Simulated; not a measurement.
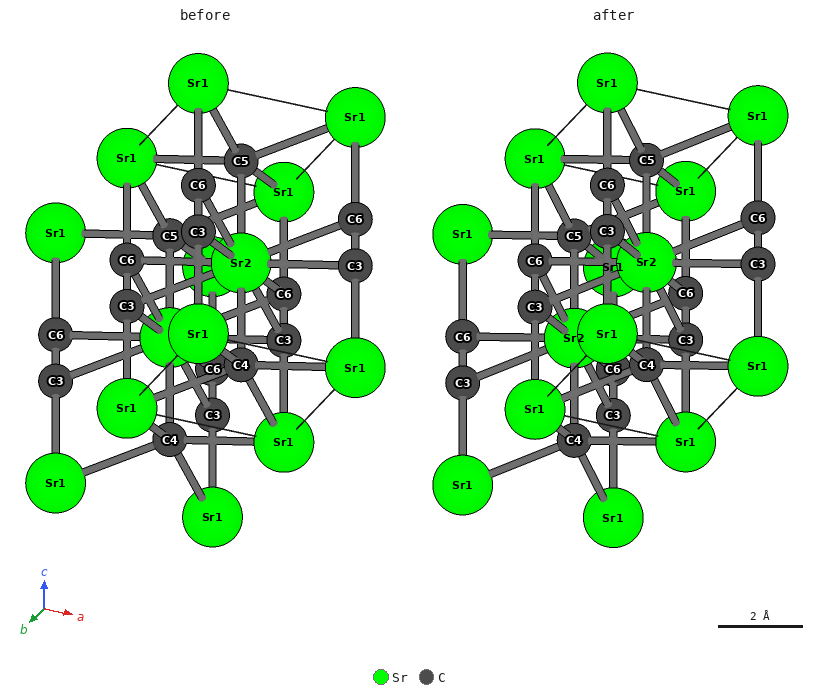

Left: solid SrC$_{2}$ (set up in I4/mmm). Right: the same structure after one change, at the same scale. The picture is a ball-and-stick view of the cell of the calculation, repeated 1 × 2 × 1 with one cell outlined, seen from a free direction.

Computed with DFT PBE, scalar-relativistic, plane waves, PAW. (plane-wave cutoff 420 eV; k-point mesh 8 × 8 × 4; occupations gaussian; smearing width 0.02 eV; no spin polarisation)

> What was changed?

Uniaxial strain along a, −4.0 %, is applied. The b and c axes and the atoms are relaxed.

> How do the computed properties respond?

The energy rises by 7.4 meV per atom. The pressure goes from 0.0 to 1.0 GPa. The principal stresses (compression positive) are 3.1 GPa along a and none across it. The gap on the k-mesh goes from 1.70 to 1.60 eV. Cell: a 4.123 → 3.958 Å (−4.0 %), b 4.123 → 4.179 Å (+1.3 %), c 6.806 → 6.820 Å (+0.2 %). Volume −2.5 %. No atom moves by more than 0.005 Å relative to the cell. Near-neighbour distances before and after: C–Sr 2.983 → 2.946 Å, C–Sr 2.772 → 2.780 Å. The space group (tolerance 0.01 Å) goes from I4/mmm (No. 139) to Immm (No. 71).

Wall time of the runs with 6 atoms in the input, where recorded: PBE single point, 5.6 s; PBE cell relaxation, 88 s. They ran on one thread (processor not recorded). The times give a sense of scale, and aren't a controlled comparison. The program was a development build.
